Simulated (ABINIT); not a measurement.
**Geometry relaxation, with input and output: MgB2 (part 1 of 3)**

The run: geometry relaxation of MgB2 (P6/mmm, 3 atoms in the cell). Method and program: Kohn-Sham DFT of a periodic cell, RPBE, JTH PAW PBE v2.0, no spin polarisation (ABINIT 10.8.3).

The structure derives from an entry of the Crystallography Open Database.

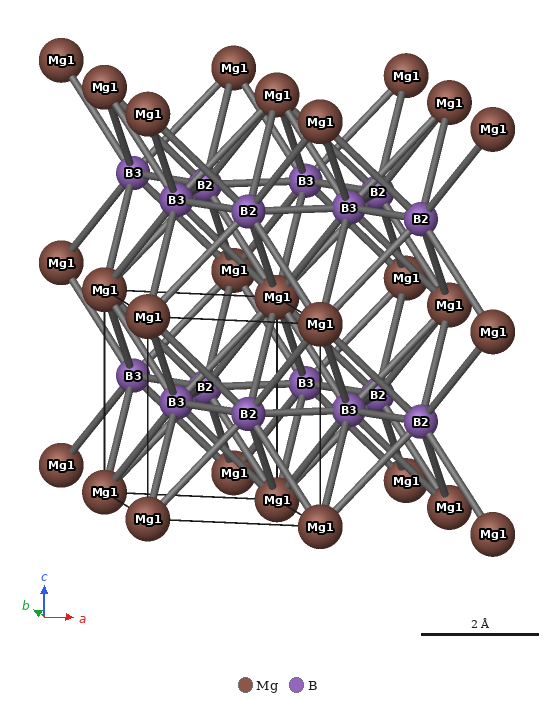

Figure 1. The input geometry (ball-and-stick view of the cell of the calculation, repeated 2 × 2 × 2, seen slightly off an axis; atoms are numbered from 1 in the order of the input).

## Input
```
# Pseudopotentials
pp_dirpath "./"
pseudos "Mg.GGA_PBE-JTH.xml, B.GGA_PBE-JTH.xml"

# Structure
acell 3.085 3.085 3.523 Angstrom
rprim
     1.0000000000     0.0000000000     0.0000000000
    -0.5000000000     0.8660254038     0.0000000000
     0.0000000000     0.0000000000     1.0000000000
ntypat 2
znucl 12 5
natom 3
typat 1 2 2
xred
     0.0000000000     0.0000000000     0.0000000000
     0.6666666667     0.3333333333     0.5000000000
     0.3333333333     0.6666666667     0.5000000000
chkprim 0
chksymtnons 0
tolsym 1.0e-6

# Plane-wave basis
ecut 15.0
pawecutdg 30.0
pawovlp 30

# k points
kptopt 1
ngkpt 10 10 8
nshiftk 1
shiftk 0.0 0.0 0.0

# Exchange and correlation
ixc 15

# Bands and occupations
nband 12
occopt 3
tsmear 0.00183747

# SCF cycle
nstep 100
tolvrs 1.0e-9

# Output
iomode 3
prtwf 0
prtden 0
prteig 0
prtebands 0
enunit 1

# Relaxation
ionmov 2
ntime 60
tolmxf 0.0002
optcell 2
dilatmx 1.08
ecutsm 0.5
strtarget 3*-1.699465e-04 3*0.0
```

Run as:
```bash
abinit run.abi > log 2>&1
```

## The program's output
```
.Version 10.8.3 of ABINIT
 Symmetries : space group P6/m m m (#191); Bravais hP (primitive hexag.)
================================================================================
 Values of the parameters that define the memory need of the present run
     intxc =       0    ionmov =       2      iscf =      17    lmnmax =       8
     lnmax =       4     mgfft =      27  mpssoang =       2    mqgrid =    3001
     natom =       3  nloc_mem =       2    nspden =       1   nspinor =       1
    nsppol =       1      nsym =      24    n1xccc =       1    ntypat =       2
    occopt =       3   xclevel =       2
       mpw =         705          nfft =       15552          nkpt =          70
 PAW method is used; the additional fine FFT grid is defined by:
   mgfftf=        36    nfftf =     36864
================================================================================
================================================================================

--------------------------------------------------------------------------------
------------- Echo of variables that govern the present computation ------------
--------------------------------------------------------------------------------
 -outvars: echo values of preprocessed input variables --------
            acell      5.8298050984E+00  5.8298050984E+00  6.6575051416E+00 Bohr
              amu      2.43050000E+01  1.08110000E+01
          chkprim           0
      chksymtnons           0
          dilatmx      1.08000000E+00
             ecut      1.50000000E+01 Hartree
           ecutsm      5.00000000E-01 Hartree
           enunit           1
           ionmov           2
                       outvar_i_n : Printing only first  50 k-points.
              ixc          15
                       outvar_i_n : Printing only first  50 k-points.
         kptrlatt       10    0    0      0   10    0      0    0    8
          kptrlen      5.32600411E+01
            natom           3
            nband          12
            ngfft          24      24      27
          ngfftdg          32      32      36
             nkpt          70
            nstep         100
             nsym          24
            ntime          60
           ntypat           2
                       prtocc : prtvol=0, do not print more k-points.
           occopt           3
          optcell           2
        pawecutdg      3.00000000E+01 Hartree
          pawovlp      3.0000000000E+01
         pawxcdev           0
           prtden           0
        prtebands           0
           prteig           0
            prtwf           0
            rprim      1.0000000000E+00  0.0000000000E+00  0.0000000000E+00
                      -5.0000000000E-01  8.6602540380E-01  0.0000000000E+00
                       0.0000000000E+00  0.0000000000E+00  1.0000000000E+00
          spgroup         191
        strtarget     -1.69946500E-04 -1.69946500E-04 -1.69946500E-04
                       0.00000000E+00  0.00000000E+00  0.00000000E+00
           tolmxf      2.00000000E-04
           tolsym      1.00000000E-06
           tolvrs      1.00000000E-09
           tsmear      1.83747000E-03 Hartree
            typat      1  2  2
           useylm           1
                       outvars : Printing only first  50 k-points.
           xangst      0.0000000000E+00  0.0000000000E+00  0.0000000000E+00
                       1.5425000000E+00  8.9056279024E-01  1.7615000000E+00
                      -7.9179547778E-18  1.7811255805E+00  1.7615000000E+00
            xcart      0.0000000000E+00  0.0000000000E+00  0.0000000000E+00
                       2.9149025492E+00  1.6829197715E+00  3.3287525708E+00
                      -1.4962766007E-17  3.3658395430E+00  3.3287525708E+00
             xred      0.0000000000E+00  0.0000000000E+00  0.0000000000E+00
                       6.6666666667E-01  3.3333333333E-01  5.0000000000E-01
                       3.3333333333E-01  6.6666666667E-01  5.0000000000E-01
            znucl       12.00000    5.00000

================================================================================

 chkinp: Checking input parameters for consistency.

================================================================================
== DATASET  1 ==================================================================

--- !DatasetInfo
iteration_state: {dtset: 1, }
dimensions: {natom: 3, nkpt: 70, mband: 12, nsppol: 1, nspinor: 1, nspden: 1, mpw: 705, }
cutoff_energies: {ecut:  15.0, pawecutdg:  30.0, }
electrons: {nelect:   1.60000000E+01, charge:   0.00000000E+00, occopt:   3.00000000E+00, tsmear:   1.83747000E-03, }
meta: {optdriver: 0, ionmov: 2, optcell: 2, iscf: 17, paral_kgb: 0, }
...

 Exchange-correlation functional for the present dataset will be:
  GGA: RPBE functional - ixc=15
  Hammer, L. B. Hansen, and J. K. Norskov, PRB 59, 7413 (1999)

 Real(R)+Recip(G) space primitive vectors, cartesian coordinates (Bohr,Bohr^-1):
 R(1)=  5.8298051  0.0000000  0.0000000  G(1)=  0.1715323  0.0990342  0.0000000
 R(2)= -2.9149025  5.0487593  0.0000000  G(2)=  0.0000000  0.1980685  0.0000000
 R(3)=  0.0000000  0.0000000  6.6575051  G(3)=  0.0000000  0.0000000  0.1502064
 Unit cell volume ucvol=  1.9595223E+02 bohr^3
 Angles (23,13,12)=  9.00000000E+01  9.00000000E+01  1.20000000E+02 degrees

 Coarse grid specifications (used for wave-functions):

 getcut: wavevector=  0.0000  0.0000  0.0000  ngfft=  24  24  27
         ecut(hartree)=     17.496   => boxcut(ratio)=   2.07409

 Fine grid specifications (used for densities):

 getcut: wavevector=  0.0000  0.0000  0.0000  ngfft=  32  32  36
         ecut(hartree)=     34.992   => boxcut(ratio)=   2.03068

--- Pseudopotential description ------------------------------------------------
- pspini: atom type   1  psp file is ./Mg.GGA_PBE-JTH.xml
 Pseudopotential format is: paw10
 basis_size (lnmax)=  4 (lmn_size=  8), orbitals=   0   0   1   1
 Spheres core radius: rc_sph= 1.90157919
 Shapefunction is SIN type: shapef(r)=[sin(pi*r/rshp)/(pi*r/rshp)]**2
 Radius for shape functions =  1.70710089
 Compensation charge density is not taken into account in XC energy/potential

- pspini: atom type   2  psp file is ./B.GGA_PBE-JTH.xml
 Pseudopotential format is: paw10
 basis_size (lnmax)=  4 (lmn_size=  8), orbitals=   0   0   1   1
 Spheres core radius: rc_sph= 1.70616958
 Shapefunction is SIN type: shapef(r)=[sin(pi*r/rshp)/(pi*r/rshp)]**2
 Radius for shape functions =  1.40269776
 Compensation charge density is not taken into account in XC energy/potential

   3.19844030E+02                                ecore*ucvol(ha*bohr**3)
--------------------------------------------------------------------------------

================================================================================

=== [ionmov= 2] Broyden-Fletcher-Goldfarb-Shanno method (forces)
================================================================================

--- Iteration: ( 1/60) Internal Cycle: (1/1)
--------------------------------------------------------------------------------

---SELF-CONSISTENT-FIELD CONVERGENCE--------------------------------------------

--- !BeginCycle
iteration_state: {dtset: 1, itime: 1, icycle: 1, }
solver: {iscf: 17, nstep: 100, nline: 4, wfoptalg: 10, }
tolerances: {tolvrs: 1.00E-09, }
...

     iter   Etot(hartree)      deltaE(h)  residm     nres2
 ETOT  1  -68.007303688567    -6.801E+01 9.898E+00 5.216E+00
 ETOT  2  -69.290107194687    -1.283E+00 2.176E-02 1.342E+00
 ETOT  3  -69.273613848134     1.649E-02 1.195E-02 1.339E-01
 ETOT  4  -69.273186317402     4.275E-04 4.157E-03 1.574E-02
 ETOT  5  -69.273242239024    -5.592E-05 7.265E-04 2.289E-03
 ETOT  6  -69.273218762081     2.348E-05 2.974E-04 2.636E-05
 ETOT  7  -69.273219414587    -6.525E-07 8.116E-04 1.021E-05
 ETOT  8  -69.273219405732     8.855E-09 1.534E-04 5.984E-07
 ETOT  9  -69.273219404652     1.080E-09 2.852E-04 4.266E-08
 ETOT 10  -69.273219404284     3.682E-10 8.746E-05 5.692E-10

 At SCF step   10       nres2   =  5.69E-10 < tolvrs=  1.00E-09 =>converged.

 Cartesian components of stress tensor (hartree/bohr^3)
  sigma(1 1)= -8.83483622E-05  sigma(3 2)=  0.00000000E+00
  sigma(2 2)= -8.83483625E-05  sigma(3 1)=  0.00000000E+00
  sigma(3 3)= -7.47297117E-05  sigma(2 1)=  0.00000000E+00

--- !ResultsGS
iteration_state: {dtset: 1, itime: 1, icycle: 1, }
comment   : Summary of ground state results
lattice_vectors:
- [  5.8298051,   0.0000000,   0.0000000, ]
- [ -2.9149025,   5.0487593,   0.0000000, ]
- [  0.0000000,   0.0000000,   6.6575051, ]
lattice_lengths: [   5.82981,    5.82981,    6.65751, ]
lattice_angles: [ 90.000,  90.000, 120.000, ] # degrees, (23, 13, 12)
lattice_volume:   1.9595223E+02
convergence: {deltae:  3.682E-10, res2:  5.692E-10, residm:  8.746E-05, diffor: null, }
etotal    :  -6.92732194E+01
entropy   :   0.00000000E+00
fermie    :   2.62697746E-01
cartesian_stress_tensor: # hartree/bohr^3
- [ -8.83483622E-05,   0.00000000E+00,   0.00000000E+00, ]
- [  0.00000000E+00,  -8.83483625E-05,   0.00000000E+00, ]
- [  0.00000000E+00,   0.00000000E+00,  -7.47297117E-05, ]
pressure_GPa:   2.4657E+00
xred      :
- [  0.0000E+00,   0.0000E+00,   0.0000E+00, Mg]
- [  6.6667E-01,   3.3333E-01,   5.0000E-01,  B]
- [  3.3333E-01,   6.6667E-01,   5.0000E-01,  B]
cartesian_forces: # hartree/bohr
- [ -0.00000000E+00,  -0.00000000E+00,  -0.00000000E+00, ]
- [ -0.00000000E+00,  -0.00000000E+00,  -0.00000000E+00, ]
- [ -0.00000000E+00,  -0.00000000E+00,  -0.00000000E+00, ]
force_length_stats: {min:   0.00000000E+00, max:   0.00000000E+00, mean:   0.00000000E+00, }
...

 Integrated electronic density in atomic spheres:
 ------------------------------------------------
 Atom  Sphere_radius  Integrated_density
    1        1.90158          8.25077369
    2        1.70617          1.82576732
    3        1.70617          1.82576732

---OUTPUT-----------------------------------------------------------------------

 Cartesian coordinates (xcart) [bohr]
  0.00000000000000E+00  0.00000000000000E+00  0.00000000000000E+00
  2.91490254921275E+00  1.68291977147975E+00  3.32875257078656E+00
 -1.49627660072937E-17  3.36583954295950E+00  3.32875257078656E+00
 Reduced coordinates (xred)
  0.00000000000000E+00  0.00000000000000E+00  0.00000000000000E+00
  6.66666666666666E-01  3.33333333333333E-01  5.00000000000000E-01
  3.33333333333333E-01  6.66666666666666E-01  5.00000000000000E-01
 Cartesian forces (fcart) [Ha/bohr]; max,rms= 0.00000E+00 0.00000E+00 (free atoms)
 -0.00000000000000E+00 -0.00000000000000E+00 -0.00000000000000E+00
 -0.00000000000000E+00 -0.00000000000000E+00 -0.00000000000000E+00
 -0.00000000000000E+00 -0.00000000000000E+00 -0.00000000000000E+00
 Gradient of E wrt nuclear positions in reduced coordinates (gred)
  0.00000000000000E+00  0.00000000000000E+00  0.00000000000000E+00
  0.00000000000000E+00  0.00000000000000E+00  0.00000000000000E+00
  0.00000000000000E+00  0.00000000000000E+00  0.00000000000000E+00
 Scale of Primitive Cell (acell) [bohr]
  5.82980509842551E+00  5.82980509842551E+00  6.65750514157312E+00
 Real space primitive translations (rprimd) [bohr]
  5.82980509842551E+00  0.00000000000000E+00  0.00000000000000E+00
 -2.91490254921275E+00  5.04875931443925E+00  0.00000000000000E+00
  0.00000000000000E+00  0.00000000000000E+00  6.65750514157312E+00
 Unitary Cell Volume (ucvol) [Bohr^3]=  1.95952231521390E+02
 Angles (23,13,12)= [degrees]
  9.00000000000000E+01  9.00000000000000E+01  1.19999999999554E+02
 Lengths [Bohr]
  5.82980509842551E+00  5.82980509850407E+00  6.65750514157312E+00
 Stress tensor in cartesian coordinates (strten) [Ha/bohr^3]
 -8.83483621674109E-05  0.00000000000000E+00  0.00000000000000E+00
  0.00000000000000E+00 -8.83483624635872E-05  0.00000000000000E+00
  0.00000000000000E+00  0.00000000000000E+00 -7.47297117068366E-05
 Total energy (etotal) [Ha]= -6.92732194042841E+01

--- Iteration: ( 2/60) Internal Cycle: (1/1)
```
